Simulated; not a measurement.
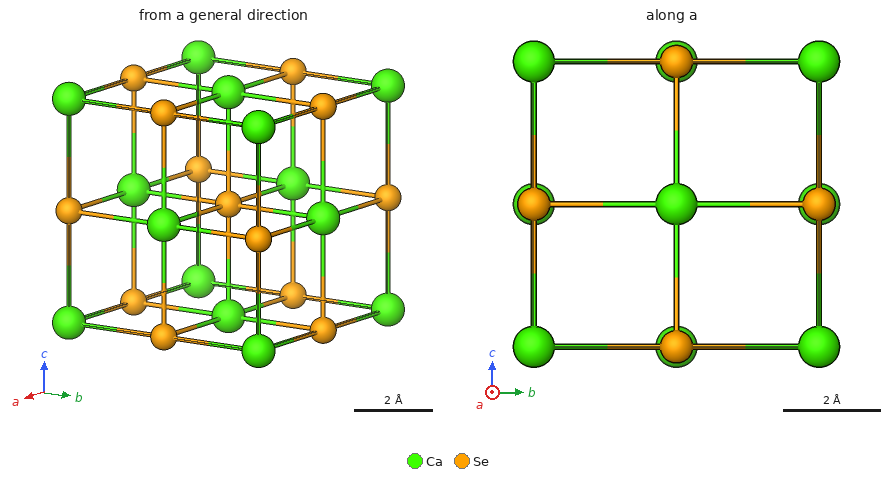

Ball-and-stick drawing of the structure, looking from a general direction and along the a axis. The conventional unit cell is outlined; an atom on or near a face, edge or corner is repeated at each equivalent position.

Size of the cell: a = 5.94 Å, b = 5.94 Å, c = 5.94 Å, α = 90.00°, β = 90.00°, γ = 90.00°.

Work out the formula from the picture.

CaSe. The cell holds 4 Ca, 4 Se, counting shared atoms by their share.

What are the crystal system and the lattice centring?

Face-centred cubic.

What are the neighbours of Se?

Each Se has six Ca in an octahedral arrangement at about 3.0 Å.

Is the bonded network molecular, chain-like, layered or three-dimensional?

The bonds build a three-dimensional framework.

Provenance: a structure listed in the Materials Project. Earlier steps of the study may have refined or changed the cell and positions. The program was used for an electronic-structure calculation on it.

Time and hardware: the PBE single point behind this (2 atoms in its input) took 3 s (wall time) on one thread (processor not recorded). The command was `dft run input.yaml --threads 1 --pin off --max-ram 1331MiB --backend cpu --events-out ev --progress --plain --runs-dir out`. The program was a development build.
